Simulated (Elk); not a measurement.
Here is a crystal structure:

```
Yb Zn
1.0
     5.09369    0.00000    0.00000
    -2.54684    4.41126    0.00000
     0.00000    0.00000    6.37990
Yb Zn
3 3
Direct
  0.00000 0.00000 0.00000
  0.66667 0.33333 0.33333
  0.33333 0.66667 0.66667
  0.33333 0.66667 0.16667
  0.00000 0.00000 0.50000
  0.66667 0.33333 0.83333
```

### Say what kind of structure these coordinates give.

Composition: YbZn. Space group: R-3m (No. 166). Lattice: rhombohedral (trigonal R). With Z = 3, the cell contains 3 Yb, 3 Zn. Yb is linked to eight Zn in a cubic arrangement at 3.13 to 3.19 Å. Zn bonds to eight Yb in a cubic arrangement at 3.13 to 3.19 Å. The bonds build a three-dimensional framework.

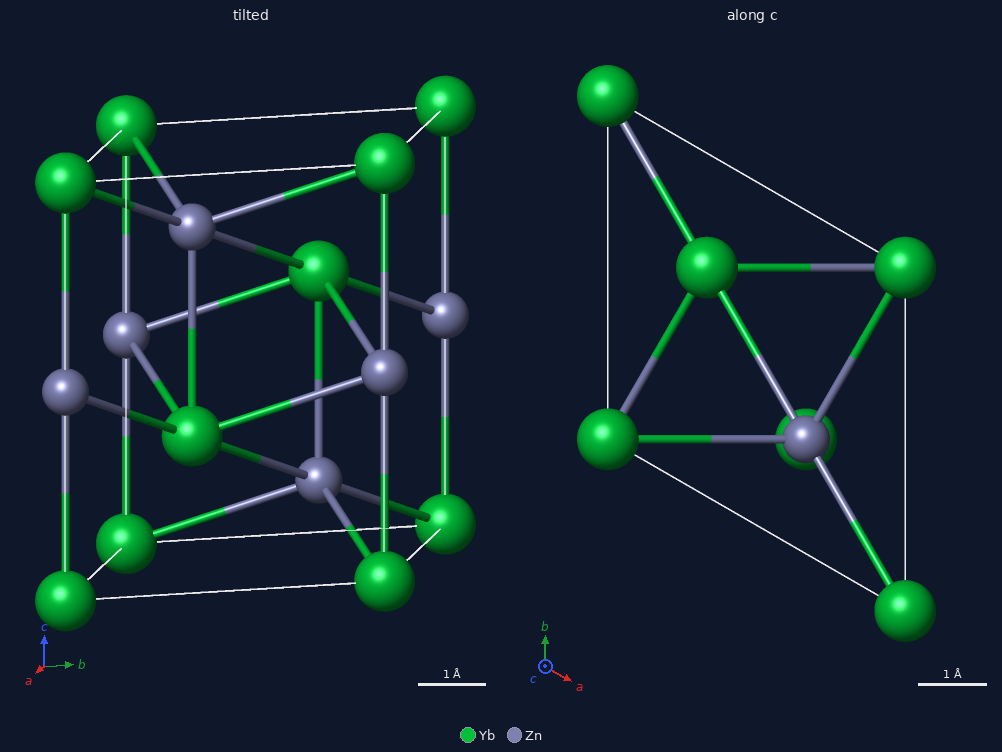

Structure drawing (ball-and-stick), viewed slightly off an axis and along the c axis. The parallelepiped is the conventional unit cell. Colours: ytterbium green, zinc blue.

The structure comes from a structure as deposited in the Crystallography Open Database. The cell was then strained or its atoms displaced on purpose. A calculation with Elk used it as input.

Cost: a run of the Elk calculation behind this (2 atoms in its input) took 54 s of wall time on one thread (processor not recorded).
